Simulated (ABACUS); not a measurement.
Run report: SiC, band-structure run

- system: SiC (P6₃mc, 4 atoms in the cell)
- method: Kohn-Sham DFT of a periodic cell, PBE, PseudoDojo NC SR 0.4.1 PBE standard, no spin polarisation (ABACUS 3.10.1)

The structure derives from an entry of the Crystallography Open Database. It belongs to a series of runs on one base structure; here: bands on the converged density.

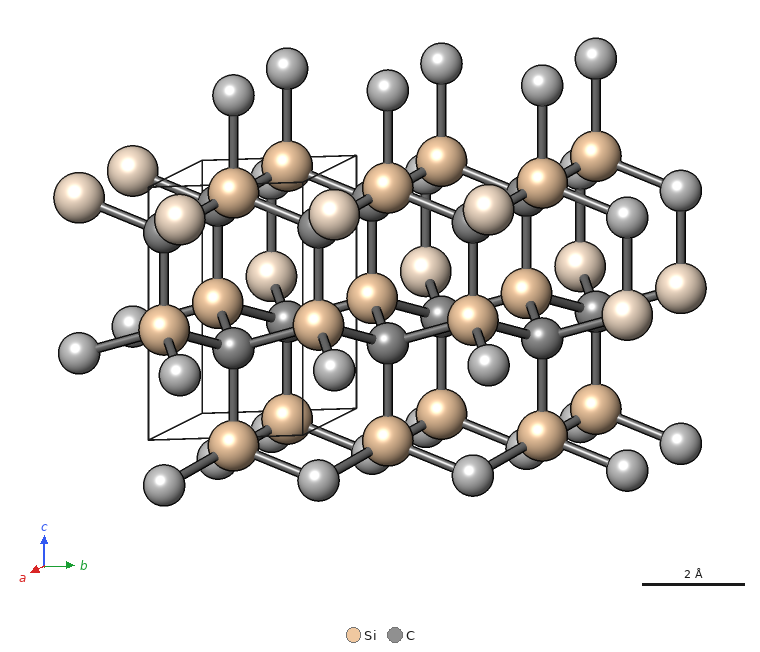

The structure (ball-and-stick view of the cell of the calculation, repeated 2 × 3 × 1, seen slightly off an axis; neighbours outside the cell are drawn fainter).

### The input
```
INPUT_PARAMETERS
suffix              SiC
calculation         nscf
basis_type          pw
pseudo_dir          ./
symmetry            -1
dft_functional      pbe
ecutwfc             82.0
pseudo_rcut         10
nspin               1
nbands              18
ks_solver           dav
smearing_method     fd
smearing_sigma      0.00367493
scf_thr             1e-08
scf_nmax            100
mixing_type         broyden
mixing_beta         0.7
init_chg            file
pw_diag_thr         1e-07
out_band            1
kpar                4
```

### File STRU
```
ATOMIC_SPECIES
Si 28.0850 Si.upf
C 12.0110 C.upf

LATTICE_CONSTANT
1.8897261246

LATTICE_VECTORS
3.0760000000 0.0000000000 0.0000000000
-1.5380000000 2.6638941420 0.0000000000
0.0000000000 0.0000000000 5.0480000000

ATOMIC_POSITIONS
Direct

Si
0.0
2
0.6666666667 0.3333333333 0.5000000000 1 1 1
0.3333333333 0.6666666667 0.0000000000 1 1 1

C
0.0
2
0.6666666667 0.3333333333 0.8850000000 1 1 1
0.3333333333 0.6666666667 0.3850000000 1 1 1
```

### File KPT
```
K_POINTS
12
Line
0.00000000 0.00000000 0.00000000 10 // G
0.50000000 0.00000000 0.00000000 10 // M
0.33333333 0.33333333 0.00000000 10 // K
0.00000000 0.00000000 0.00000000 10 // G
0.00000000 0.00000000 0.50000000 10 // A
0.50000000 0.00000000 0.50000000 10 // L
0.33333333 0.33333333 0.50000000 10 // H
0.00000000 0.00000000 0.50000000 1 // A
0.50000000 0.00000000 0.50000000 10 // L
0.50000000 0.00000000 0.00000000 1 // M
0.33333333 0.33333333 0.00000000 10 // K
0.33333333 0.33333333 0.50000000 1 // H
```

Hardware: 4 threads of Intel Xeon (Sapphire Rapids), 16 GiB of memory available, shared host.

Launch command:
```bash
OMP_NUM_THREADS=1 mpirun -np 4 abacus > log
```

### The program's output
```
ABACUS v3.10.1

               Atomic-orbital Based Ab-initio Computation at UStc

 ------------------------------------------------------------------------------------

 READING GENERAL INFORMATION
                           global_out_dir = OUT.SiC/
                           global_in_card = INPUT
                               pseudo_dir = ./
                              orbital_dir =
                                    DSIZE = 4
                                    GSIZE = 1

 READING UNITCELL INFORMATION
                                    ntype = 2
                  lattice constant (Bohr) = 1.88973
              lattice constant (Angstrom) = 1

 READING ATOM TYPE 1
                               atom label = Si
                      L=0, number of zeta = 1
                      L=1, number of zeta = 1
                      L=2, number of zeta = 1
             number of atom for this type = 2

 READING ATOM TYPE 2
                               atom label = C
                      L=0, number of zeta = 1
                      L=1, number of zeta = 1
                      L=2, number of zeta = 1
             number of atom for this type = 2

                        TOTAL ATOM NUMBER = 4
DIRECT COORDINATES
    atom                   x                   y                   z     mag                  vx                  vy                  vz
taud_Si1            0.6666666667        0.3333333333        0.5000000000  0.0000        0.0000000000        0.0000000000        0.0000000000
taud_Si2            0.3333333333        0.6666666667        0.0000000000  0.0000        0.0000000000        0.0000000000        0.0000000000
taud_C1            0.6666666667        0.3333333333        0.8850000000  0.0000        0.0000000000        0.0000000000        0.0000000000
taud_C2            0.3333333333        0.6666666667        0.3850000000  0.0000        0.0000000000        0.0000000000        0.0000000000

                          Volume (Bohr^3) = 279.138
                             Volume (A^3) = 41.364

 Lattice vectors: (Cartesian coordinate: in unit of a_0)
               +3.076                  +0                  +0
               -1.538            +2.66389                  +0
                   +0                  +0              +5.048
 Reciprocal vectors: (Cartesian coordinate: in unit of 2 pi/a_0)
            +0.325098           +0.187695                  -0
                   -0            +0.37539                  -0
                   +0                  -0           +0.198098
 The esolver type has been set to : ksdft_pw

                PAO radial cut off (Bohr) = 10

 Read in pseudopotential file is Si.upf
                     pseudopotential type = NC
          exchange-correlation functional = PBE
                 nonlocal core correction = 1
                        valence electrons = 4
                                     lmax = 2
                           number of zeta = 2
                     number of projectors = 6
                           L of projector = 0
                           L of projector = 0
                           L of projector = 1
                           L of projector = 1
                           L of projector = 2
                           L of projector = 2
                PAO radial cut off (Bohr) = 10

 Read in pseudopotential file is C.upf
                     pseudopotential type = NC
          exchange-correlation functional = PBE
                 nonlocal core correction = 1
                        valence electrons = 4
                                     lmax = 1
                           number of zeta = 2
                     number of projectors = 4
                           L of projector = 0
                           L of projector = 0
                           L of projector = 1
                           L of projector = 1
     initial pseudo atomic orbital number = 16

 SETUP THE ELECTRONS NUMBER
            electron number of element Si = 4
      total electron number of element Si = 8
             electron number of element C = 4
       total electron number of element C = 8
            AUTOSET number of electrons:  = 16
                           occupied bands = 8
                                   NBANDS = 18
                                   NLOCAL = 36

 SETUP THE PLANE WAVE BASIS
 energy cutoff for charge/potential (unit:Ry) = 328
            fft grid for charge/potential = [ 36, 36, 60 ]
                        fft grid division = [ 1, 1, 1 ]
        big fft grid for charge/potential = [ 36, 36, 60 ]
                                     nbxx = 77760
                                     nrxx = 77760

 SETUP PLANE WAVES FOR CHARGE/POTENTIAL
                    number of plane waves = 27991
                         number of sticks = 757

 PARALLEL PW FOR CHARGE/POTENTIAL
     PROC   COLUMNS(POT)             PW
        1            757          27991
 --------------- sum -------------------
        1            757          27991
                            number of |g| = 1364
                                  max |g| = 29.6641
                                  min |g| = 0

----------- Double Check Mixing Parameters Begin ------------
mixing_type: broyden
mixing_beta: 0.7
mixing_gg0: 1
mixing_gg0_min: 0.1
mixing_ndim: 8
----------- Double Check Mixing Parameters End ------------

 SETUP K-POINTS
                                    nspin = 1
                                   nkstot = 93
K-POINTS DIRECT COORDINATES
 KPOINTS    DIRECT_X    DIRECT_Y    DIRECT_Z  WEIGHT
       1  0.00000000  0.00000000  0.00000000  1.0000
       2  0.05000000  0.00000000  0.00000000  1.0000
       3  0.10000000  0.00000000  0.00000000  1.0000
       4  0.15000000  0.00000000  0.00000000  1.0000
       5  0.20000000  0.00000000  0.00000000  1.0000
       6  0.25000000  0.00000000  0.00000000  1.0000
       7  0.30000000  0.00000000  0.00000000  1.0000
       8  0.35000000  0.00000000  0.00000000  1.0000
       9  0.40000000  0.00000000  0.00000000  1.0000
      10  0.45000000  0.00000000  0.00000000  1.0000
      11  0.50000000  0.00000000  0.00000000  1.0000
      12  0.48333333  0.03333333  0.00000000  1.0000
      13  0.46666667  0.06666667  0.00000000  1.0000
      14  0.45000000  0.10000000  0.00000000  1.0000
      15  0.43333333  0.13333333  0.00000000  1.0000
      16  0.41666666  0.16666666  0.00000000  1.0000
      17  0.40000000  0.20000000  0.00000000  1.0000
      18  0.38333333  0.23333333  0.00000000  1.0000
      19  0.36666666  0.26666666  0.00000000  1.0000
      20  0.35000000  0.30000000  0.00000000  1.0000
      21  0.33333333  0.33333333  0.00000000  1.0000
      22  0.30000000  0.30000000  0.00000000  1.0000
      23  0.26666666  0.26666666  0.00000000  1.0000
      24  0.23333333  0.23333333  0.00000000  1.0000
      25  0.20000000  0.20000000  0.00000000  1.0000
      26  0.16666666  0.16666666  0.00000000  1.0000
      27  0.13333333  0.13333333  0.00000000  1.0000
      28  0.10000000  0.10000000  0.00000000  1.0000
      29  0.06666667  0.06666667  0.00000000  1.0000
      30  0.03333333  0.03333333  0.00000000  1.0000
[... 63 further k points ...]

           k-point number in this process = 24
       minimum distributed K point number = 23

[... K-POINTS CARTESIAN COORDINATES: 24 rows ...]

[... K-POINTS DIRECT COORDINATES: 24 rows ...]

 SETUP PLANE WAVES FOR WAVE FUNCTIONS
     energy cutoff for wavefunc (unit:Ry) = 82
              fft grid for wave functions = [ 36, 36, 60 ]
                    number of plane waves = 4367
                         number of sticks = 223

 PARALLEL PW FOR WAVE FUNCTIONS
     PROC   COLUMNS(POT)             PW
        1            223           4367
 --------------- sum -------------------
        1            223           4367

 SETUP NONLOCAL PSEUDOPOTENTIALS IN PLANE WAVE BASIS
 Si non-local projectors:
 projector 1 L=0
 projector 2 L=0
 projector 3 L=1
 projector 4 L=1
 projector 5 L=2
 projector 6 L=2
 C non-local projectors:
 projector 1 L=0
 projector 2 L=0
 projector 3 L=1
 projector 4 L=1
      TOTAL NUMBER OF NONLOCAL PROJECTORS = 52

 Init Non-Local PseudoPotential table :
 Init Non-Local-Pseudopotential done.

                                     npwx = 3521

 Make real space PAO into reciprocal space.
       max mesh points in Pseudopotential = 1001
     dq(describe PAO in reciprocal space) = 0.01
                                    max q = 1091

 number of pseudo atomic orbitals for Si is 2
WARNING: norm of atomic wavefunction # 2 of atomic type Si is 0.999847, renormalized

 number of pseudo atomic orbitals for C is 2
WARNING: norm of atomic wavefunction # 2 of atomic type C is 0.999989, renormalized

 -------------------------------------------
 NONSELF-CONSISTENT
 -------------------------------------------
                                 init_chg = file
 try to read charge from file
 Read in the charge density: OUT.SiC//SiC-CHARGE-DENSITY.restart

 PW ALGORITHM --------------- ION=   1  ELEC=   1--------------------------------
 k(1/93) Iter steps (avg)=15 threshold=1e-07
 k(2/93) Iter steps (avg)=14 threshold=1e-07
 k(3/93) Iter steps (avg)=14 threshold=1e-07
 k(4/93) Iter steps (avg)=14 threshold=1e-07
 k(5/93) Iter steps (avg)=14 threshold=1e-07
 k(6/93) Iter steps (avg)=14 threshold=1e-07
 k(7/93) Iter steps (avg)=14 threshold=1e-07
 k(8/93) Iter steps (avg)=17 threshold=1e-07
 k(9/93) Iter steps (avg)=19 threshold=1e-07
 k(10/93) Iter steps (avg)=15 threshold=1e-07
 k(11/93) Iter steps (avg)=14 threshold=1e-07
 k(12/93) Iter steps (avg)=16 threshold=1e-07
 k(13/93) Iter steps (avg)=15 threshold=1e-07
 k(14/93) Iter steps (avg)=15 threshold=1e-07
 k(15/93) Iter steps (avg)=16 threshold=1e-07
 k(16/93) Iter steps (avg)=15 threshold=1e-07
 k(17/93) Iter steps (avg)=22 threshold=1e-07
 k(18/93) Iter steps (avg)=29 threshold=1e-07
 k(19/93) Iter steps (avg)=16 threshold=1e-07
 k(20/93) Iter steps (avg)=15 threshold=1e-07
 k(21/93) Iter steps (avg)=15 threshold=1e-07
 k(22/93) Iter steps (avg)=14 threshold=1e-07
 k(23/93) Iter steps (avg)=13 threshold=1e-07
 k(24/93) Iter steps (avg)=13 threshold=1e-07
[... levels at 24 k points of this process ...]

 Density error is 0.00000000000
                          Error Threshold = 1.00000000000e-07
----------------------------------------------------------
     Energy           Rydberg                 eV
----------------------------------------------------------
 E_KohnSham     -40.9839326796       -557.6150108912
 E_KS(sigma->0) -40.9839326796       -557.6150108912
 E_Harris       -40.9839326796       -557.6150108912
 E_band         4.3306689591         58.9217739949
 E_one_elec     11.1830981282        152.1538558367
 E_Hartree      4.7477890097         64.5969834342
 E_xc           -15.1256306119       -205.7947621648
 E_Ewald        -41.7891892057       -568.5710879973
 E_entropy(-TS) -0.0000000000        -0.0000000000
 E_descf        0.0000000000         0.0000000000
 E_exx          0.0000000000         0.0000000000
 E_Fermi        0.8087648409         11.0038101786
----------------------------------------------------------

 charge density convergence is achieved
 final etot is -557.61501089 eV
 EFERMI = 11.003810179 eV

 STATE ENERGY(eV) AND OCCUPATIONS    NSPIN == 1
 1/24 kpoint (Cartesian) = 0.0000 0.0000 0.0000 (3465 pws)
       1       -5.93158      0.0215054
       2       -2.42954      0.0215054
       3        1.09825      0.0215054
       4        8.24064      0.0215054
       5        8.24064      0.0215054
       6        9.52225      0.0215054
       7        9.52225      0.0215054
       8        9.79745      0.0215054
       9        14.4194    4.62591e-32
      10        15.8175    3.31976e-44
      11        16.3095    1.76896e-48
      12        16.3095    1.76896e-48
      13        17.3501    1.62098e-57
      14        18.5037    1.54756e-67
      15        18.5037    1.54756e-67
      16        21.1343        0.00000
      17        21.1957        0.00000
      18        21.1957        0.00000

 2/24 kpoint (Cartesian) = 0.016255 0.0093848 0.0000 (3493 pws)
       1       -5.88810      0.0215054
       2       -2.39206      0.0215054
       3        1.13880      0.0215054
       4        7.97948      0.0215054
       5        8.16153      0.0215054
       6        9.35383      0.0215054
       7        9.49791      0.0215054
       8        9.76746      0.0215054
       9        14.6033    1.16774e-33
      10        15.8363    2.28157e-44
      11        16.2594    4.81867e-48
      12        16.4109    2.32953e-49
      13        17.4381    2.78471e-58
      14        18.3956    1.34342e-66
      15        18.6210    1.48203e-68
      16        20.6567    3.08324e-86
      17        21.0737        0.00000
      18        21.0914        0.00000

 3/24 kpoint (Cartesian) = 0.032510 0.018770 0.0000 (3509 pws)
       1       -5.75805      0.0215054
       2       -2.28064      0.0215054
       3        1.25947      0.0215054
       4        7.30487      0.0215054
       5        7.95089      0.0215054
       6        8.88742      0.0215054
       7        9.41844      0.0215054
       8        9.67379      0.0215054
       9        14.8825    4.39544e-36
      10        15.8707    1.14601e-44
      11        16.3239    1.32770e-48
      12        16.6928    8.28814e-52
      13        17.4794    1.21985e-58
      14        18.2921    1.06548e-65
      15        18.9426    2.38269e-71
      16        19.8896    1.41666e-79
      17        20.8349    8.71655e-88
      18        20.9794    4.84427e-89

 4/24 kpoint (Cartesian) = 0.048765 0.028154 0.0000 (3521 pws)
       1       -5.54263      0.0215054
       2       -2.09865      0.0215054
       3        1.45668      0.0215054
       4        6.40634      0.0215054
       5        7.66362      0.0215054
       6        8.21403      0.0215054
       7        9.28107      0.0215054
       8        9.50426      0.0215054
       9        14.6653    3.38432e-34
      10        16.2240    9.78595e-48
      11        16.6559    1.73397e-51
      12        17.0020    1.71115e-54
      13        17.0756    3.92324e-55
      14        18.6456    9.05059e-69
      15        19.2813    2.72637e-74
      16        19.3717    4.46208e-75
      17        20.7456    5.20200e-87
      18        20.9034    2.21802e-88

 5/24 kpoint (Cartesian) = 0.065020 0.037539 0.0000 (3505 pws)
       1       -5.24412      0.0215054
       2       -1.85301      0.0215054
       3        1.72190      0.0215054
       4        5.42459      0.0215054
       5        7.34993      0.0215054
       6        7.42255      0.0215054
       7        9.10078      0.0215054
       8        9.24126      0.0215054
       9        14.1869    4.83957e-30
      10        16.1969    1.68100e-47
      11        16.6045    4.84647e-51
      12        17.3068    3.85033e-57
      13        17.3992    6.06895e-58
      14        18.8297    2.28029e-70
      15        19.2152    1.02198e-73
      16        19.8096    7.02127e-79
      17        21.0087        0.00000
      18        21.0697        0.00000

 6/24 kpoint (Cartesian) = 0.081274 0.046924 0.0000 (3511 pws)
       1       -4.86637      0.0215054
       2       -1.55732      0.0215054
       3        2.03201      0.0215054
       4        4.46309      0.0215054
       5        6.57695      0.0215054
       6        7.04557      0.0215054
       7        8.87089      0.0215054
       8        8.90245      0.0215054
       9        13.6940    9.23676e-26
      10        15.5264    1.12203e-41
      11        16.7690    1.80435e-52
      12        17.5058    7.19157e-59
      13        17.7750    3.30377e-61
      14        18.9018    5.39350e-71
      15        19.6120    3.65590e-77
      16        20.3888    6.53741e-84
      17        21.3268        0.00000
      18        21.7805        0.00000

[... levels at 18 further k points ...]

 --------------------------------------------
 !FINAL_ETOT_IS -557.6150108912233 eV
 --------------------------------------------

 Output bands in file: OUT.SiC/BANDS_1.dat
```

### Results in brief

```json
{"quantity": "outcome", "value": "converged"}
{"quantity": "space group (tolerance 0.01 Å)", "value": "P6₃mc (186)"}
{"quantity": "electrons treated", "value": "16"}
{"quantity": "Fermi energy of the self-consistent step", "value": "10.996 eV"}
{"quantity": "gap on the band path", "value": "2.33 eV"}
{"quantity": "wall time", "value": "8.9 s (CPU time 35 s)"}
{"quantity": "peak memory", "value": "0.4 GiB"}
```
